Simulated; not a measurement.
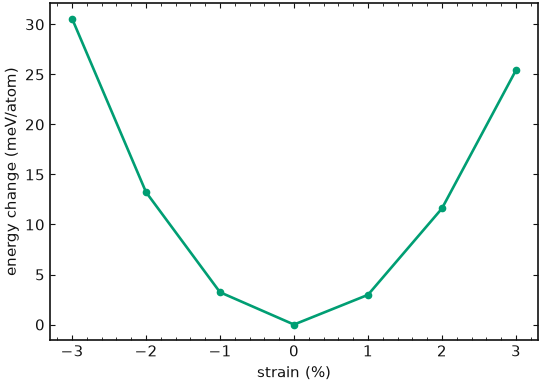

The picture above shows the energy change against strain.

Computed with an electronic-structure code: energy, stress and cell of a relaxed crystal along a series of strains, atoms and what the cell freedom names relaxed within the symmetry; stress is positive in compression; plane waves with PAW datasets, Γ-centred k mesh; energies extrapolated to zero smearing. Level: PBEsol, no spin polarisation.

For which of these solids was it computed?
A. Ca₃PbO, Pm-3m (No. 221), 22.1 Å³/atom, strain kind biaxial ab
B. HBr, I4/mmm (No. 139), 24.8 Å³/atom, strain kind clamped c
C. Ca₂Bi, I4/mmm (No. 139), 32.1 Å³/atom, strain kind isotropic

C, Ca₂Bi: energy change from 0.00 meV/atom to 30.58 meV/atom. The others give: HBr, energy change from 0.00 meV/atom to 38.97 meV/atom; Ca₃PbO, energy change from 0.00 meV/atom to 17.41 meV/atom.

For Ca₃PbO, limits of the calculation: a crossing between the sampled k points may be missed; the gap is small or closes, and spin-orbit coupling could change it.

Timing: 21 timed runs behind this (inputs of 4 to 12 atoms) took 2.9 s to 2.9 min of wall time each (median 47 s), on one thread of Arm Neoverse V1 or Arm Neoverse V2. The hosts were shared, so the times are rough. The program was a development build.
